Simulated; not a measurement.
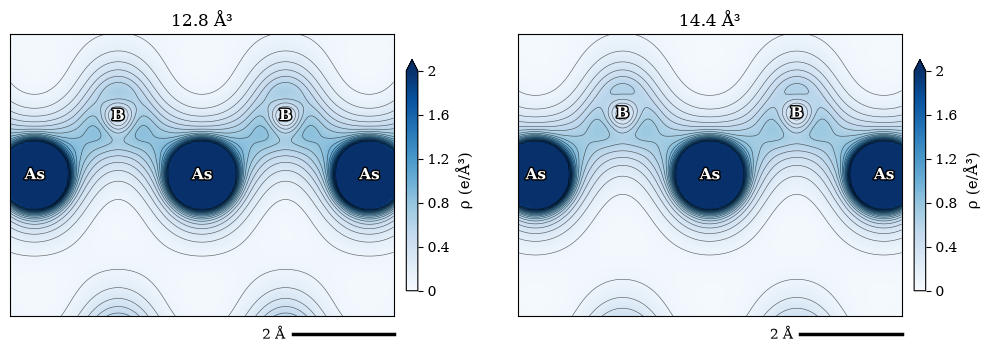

BAs. The valence charge density (pseudo) of cells scaled evenly to different volumes (given per atom above each panel), on the (11̄0) plane of each (indices in the axes of the cell below), at one length scale and on one colour scale.

Method: Kohn-Sham DFT of a periodic cell, HSEsol, built-in PAW.

The density is the valence pseudo-density of a PAW calculation; it isn't the true density close to the nuclei.

The largest cell:

```xyz
2
Lattice="0.0000 2.4353 2.4353 2.4353 0.0000 2.4353 2.4353 2.4353 0.0000" Properties=species:S:1:pos:R:3 pbc="T T T"
As    3.6530    3.6530    3.6530
B     0.0000    0.0000    0.0000
```

| volume (Å³/atom) | B–As contact in the plane (Å) | ρ at its midpoint (e/Å³) | pressure (GPa) | gap on the mesh (eV) | 
| --- | --- | --- | --- | --- |
| 12.81 | 2.026 | 0.851 | 7.3 | 1.72 | 
| 13.63 | 2.069 | ? | ? | ? | 
| 14.44 | 2.109 | 0.755 | −9.9 | 1.83 | 

Q: Estimate the missing row, and compare with the calculation.

A: Over the known rows ln ρ falls by 1.44 per Å of B–As distance (the line through the two), which gives 0.800 e/Å³ at 2.069 Å; the calculation gives 0.800 e/Å³. For the pressure, a straight line in volume between the neighbouring rows gives −1.4 GPa; the calculation gives −2.6, lower because pressure rises ever faster on compression. For the gap on the mesh, a straight line in volume between the neighbouring rows gives 1.78 eV; the calculation gives 1.78.

Timing: 3 timed runs behind this (HSEsol single point; inputs of 2 atoms) took 13 to 14 s of wall time each, on 2 threads of Intel Xeon Platinum 8259CL (Skylake/Cascade Lake). Launch command: `dft run input.yaml --threads 2 --pin off --max-ram 5632MiB --backend cpu --events-out ev --progress --plain --runs-dir out`. The hosts were shared, so the times are rough. The program was a development build.
